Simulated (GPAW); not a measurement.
System: zincblende SnS, space group F-43m (No. 216), 2 atoms in the primitive cell; cubic a = 6.530 Å. Starting point: PBE, GPAW PAW data sets (gpaw-data 1.2.1), no spin polarisation, no spin-orbit coupling, 4×4×4 k mesh, 450 eV cutoff, Fermi-Dirac smearing of 0.001 eV (GPAW 26.7.0). Many-body step: G0W0 with response cutoff 150 eV, frequency model plasmon pole and response bands 290, extrapolated in the response cutoff.

In PBE the smallest gap over these k points is 0.17 eV, with direct gaps of 0.74 eV at X, 1.97 eV at W and 4.19 eV at Γ.

### What does G0W0 give?

Over the k points that were corrected, the smallest gap goes from 0.17 eV in PBE (W to X) to 0.51 eV in G0W0 (W to X), a change of +0.34 eV. Counted from the valence top, the lowest empty level moves by +0.34 eV at X, +0.52 eV at W and +0.58 eV at Γ: a spread of 0.24 eV on a mean of 0.48 eV, so one scissor shift doesn't describe this level. Only two empty levels a point were corrected, so a higher one could drop under them. The top filled level also moves against the valence top, by −0.15 eV at Γ. Down to 3.7 eV under the top, the filled levels drop by about 0.05 eV more for each eV of depth, so the valence band is stretched by about 5 %.

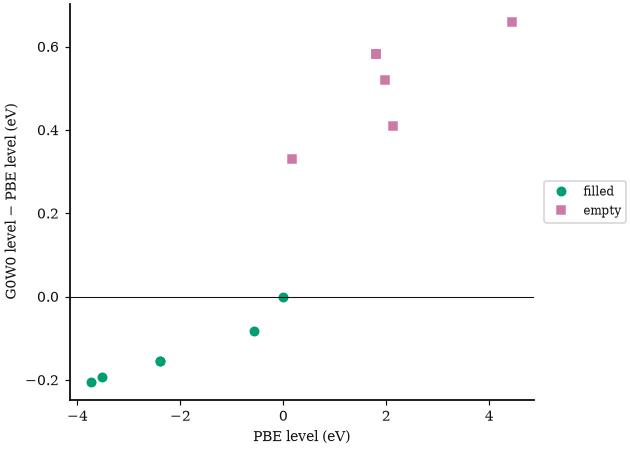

Change of each level from PBE to G0W0 against its PBE energy, both sets counted from their own valence top.

```csv
k point,PBE direct gap (eV),G0W0 direct gap (eV)
X,0.74,1.15
W,1.97,2.49
Γ,4.19,4.93
```

The k mesh is coarse. The quasiparticle gap is taken among the few k points that were corrected. The long-wavelength limit can be off by a per cent or two. Spin-orbit coupling is left out, which matters for Sn. The usual form of SnS is layered orthorhombic. The mesh is finite, so these values aren't fully converged.

The GPAW run behind this (2 atoms in its input) took 19 min on one thread of Intel Xeon Platinum 8488C (Sapphire Rapids). The host was shared with other jobs.
